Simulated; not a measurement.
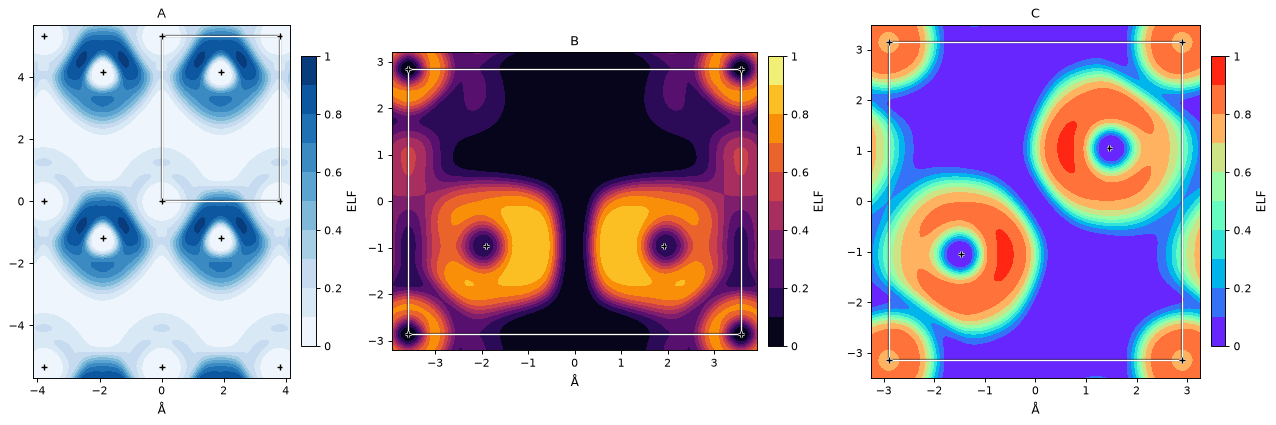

The electron localisation function of 3 systems, each on a plane through atoms (crosses mark nuclei in the plane).

Theory: DFT, r2SCAN, plane waves, PAW.

System 1: ZnSnP$_{2}$, the (010) plane of the conventional cell. Space group P-4m2; a cell that goes back to a database of computed crystals (as listed there, or changed since), not necessarily the ambient phase; started from the database structure prototype, which need not be the ambient phase; changed on purpose from its base cell (hydrostatic strain -5.1%); computed pressure about 17 GPa in this cell.

```
Zn Sn P
1.0
     3.79976    0.00000    0.00000
     0.00000    3.79976    0.00000
     0.00000    0.00000    5.34114
Zn Sn P
1 1 2
Direct
  0.00000 0.00000 0.00000
  0.50000 0.50000 0.50000
  0.00000 0.50000 0.22236
  0.50000 0.00000 0.77764
```

System 2: WSe$_{2}$, the (110) plane of the conventional cell. Space group P-6m2; a cell that goes back to a database of computed crystals (as listed there, or changed since), not necessarily the ambient phase; started from the database structure prototype, which need not be the ambient phase; changed on purpose from its base cell (uniaxial z strain -0.4%).

```
CELL_PARAMETERS angstrom
3.29721 0.00000 0.00000
-1.64861 2.85547 0.00000
0.00000 0.00000 7.15482
ATOMIC_POSITIONS crystal
W 0.00000 0.00000 0.00000
Se 0.33333 0.66667 0.23282
Se 0.33333 0.66667 0.76718
```

System 3: HfS$_{2}$, the (110) plane of the conventional cell. Space group P-3m1; a cell that goes back to a database of computed crystals (as listed there, or changed since), not necessarily the ambient phase; started from the database structure prototype, which need not be the ambient phase; changed on purpose from its base cell (uniaxial z strain -1.3%).

```
CELL_PARAMETERS angstrom
3.63025 0.00000 0.00000
-1.81512 3.14388 0.00000
0.00000 0.00000 5.80170
ATOMIC_POSITIONS crystal
Hf 0.00000 0.00000 0.00000
S 0.66667 0.33333 0.75255
S 0.33333 0.66667 0.24745
```

Question: Match each panel to its system.

Answer: Panel A is system 1, ZnSnP$_{2}$: the plane holds Zn and P. Zn–P (2.24 Å): the ELF peaks at about 0.90 in the valence shell of P, 0.8 Å from its nucleus, and is about 0.65 at the midpoint. Panel B is system 2, WSe$_{2}$: the plane holds W and Se. W–Se (2.53 Å): the ELF is about 0.55 at the midpoint. Panel C is system 3, HfS$_{2}$: the plane holds Hf and S. Hf–S (2.54 Å): the ELF peaks at about 0.85 in the valence shell of S, 0.8 Å from its nucleus, and is about 0.40 at the midpoint.

Cost: 3 timed runs behind this (r2SCAN single point; inputs of 3 to 4 atoms) took 2.9 to 6.6 s of wall time each, on 4 threads of Intel Xeon Platinum 8259CL (Skylake/Cascade Lake) or Intel Xeon Platinum 8488C (Sapphire Rapids). Launch command: `dft run input.yaml --threads 4 --pin off --max-ram 5529MiB --backend cpu --events-out ev --progress --plain --runs-dir out`. The hosts were shared, and the program was a development build.
